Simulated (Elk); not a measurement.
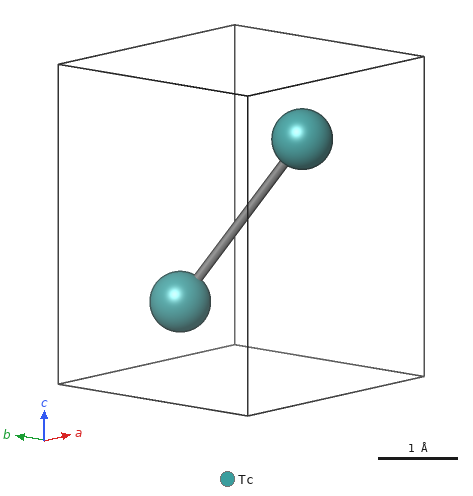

Ball-and-stick model, viewed from a general direction. Atoms at the boundary of the conventional unit cell (the box) are drawn once for each face, edge or corner they touch.

Lattice: a = 2.70 Å, b = 2.70 Å, c = 4.34 Å, α = 90.00°, β = 90.00°, γ = 120.00°.

Determine the atoms per cell.

2 (technetium), counting shared atoms by their share.

Which of the 230 space groups is it?

P6_3/mmc (No. 194), with Tc on 2c.

Which textbook structure type do you recognise?

Hexagonal close-packed (Mg type).

What is the topology of the bonding, in broad terms?

The bonds build a three-dimensional framework.

Its origin is a structure listed in the Materials Project. The cell was then strained or its atoms displaced on purpose. It was run through Elk as a DFT input.

Timing: the Elk run behind this (2 atoms in its input) took 50 s of wall time on one thread of Arm Neoverse N1. Launch command: `OMP_NUM_THREADS=1 elk`. The host was shared with other jobs, which can slow a run.
